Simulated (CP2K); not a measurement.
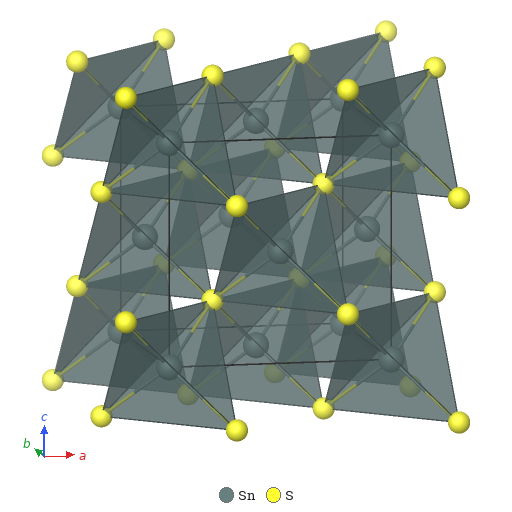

System: SnS, space group F-43m (No. 216). The picture shows the conventional cell.

Starting cell:
```
Sn S
1.0
     4.61761    0.00000    0.00000
     2.30880    3.99897    0.00000
     2.30880    1.33299    3.77026
Sn S
1 1
Direct
  0.00000 0.00000 0.00000
  0.25000 0.25000 0.25000
```

How it was computed, with CP2K 2026.2: DFT in Gaussian orbitals with a plane-wave density, no spin polarisation; energies at scaled volumes of the given cell, shape and fractions fixed, counted from the fit's minimum, third-order Birch-Murnaghan fit. Level: PBEsol.

```json
{"setting": "k mesh", "value": "7×7×7"}
{"setting": "occupations", "value": "Fermi–Dirac"}
{"setting": "smearing width", "value": "0.05 eV"}
{"setting": "potentials", "value": "GTH PBE with UZH TZVP basis"}
{"setting": "density cutoff", "value": "6123 eV"}
{"setting": "program settings", "value": "ngrids 5, basis sets Sn TZVP-MOLOPT-PBE-GTH-q4, basis sets S TZVP-MOLOPT-PBE-GTH-q6, cutoff ry 450 Ry, rel cutoff ry 60 Ry"}
```

What does the calculation give for the energy against volume? The volume takes the values 32.72, 33.42, 34.11, 34.81, 35.51, 36.20, 36.90 Å³/atom.

A third-order Birch–Murnaghan fit gives V0 = 34.49 Å³/atom, B0 = 35 GPa. The energy is 10.67 meV/atom at volume 32.72 Å³/atom and 16.74 meV/atom at 36.90 Å³/atom; the lowest computed point is at volume 34.81 Å³/atom (0.30 meV/atom), and no other minimum shows.

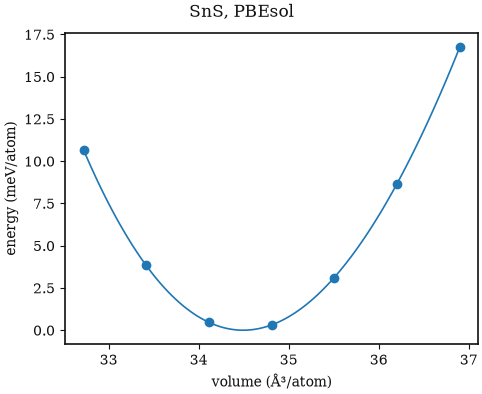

Run time: the PBEsol equation of state behind this (2 atoms in its input) took 67 s (wall time) on one thread of Arm Neoverse V1. The host was shared with other jobs.
